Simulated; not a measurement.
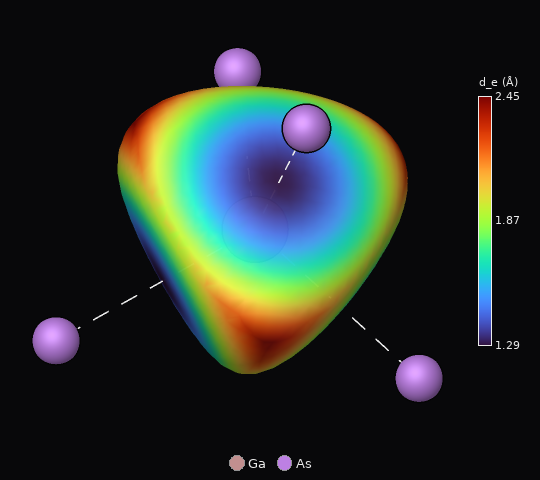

Hirshfeld surface computed for one Ga atom in GaAs (P6_3mc), coloured by d_e. Dashed lines lead to the closest neighbours outside.

The surface is where the fragment's share of the procrystal density (the sum of the densities of spherically averaged neutral Hartree-Fock atoms) equals one half. d_i and d_e are the distances from the surface to the nearest nucleus inside and outside.

Source of the atomic positions: the end point of a relaxation at fixed volume with the program, DFT PBE, scalar-relativistic, plane waves, PAW.

```
Ga As
1.0
     3.92082    0.00000    0.00000
    -1.96041    3.39553    0.00000
     0.00000    0.00000    6.47659
Ga As
2 2
Cartesian
  0.0000 2.2637 0.0021
  1.9604 1.1318 3.2404
  0.0000 2.2637 2.4201
  1.9604 1.1318 5.6584
```

> What is the shortest distance from the fragment to an atom outside it?

Ga–As, 2.41 Å.

> How is the surface shared among contacts (nearest atom inside ··· nearest atom outside)?

Ga···As 100 %. The surface faces 4 neighbours with more than 2 % of its area each: 4 As.

> Give the size and shape of the surface.

It encloses about 12.0 Å³, has an area of about 27 Å² and a globularity of 0.93 (1 for a sphere).

Run time: the PBE fixed-volume relaxation behind this (4 atoms in its input) took 68 s of wall time on one thread of Arm Neoverse V1. Launch command: `dft run input.yaml --threads 1 --pin off --max-ram 2560MiB --backend cpu --events-out ev --progress --plain --runs-dir out`. The host was shared, and the program was a development build.
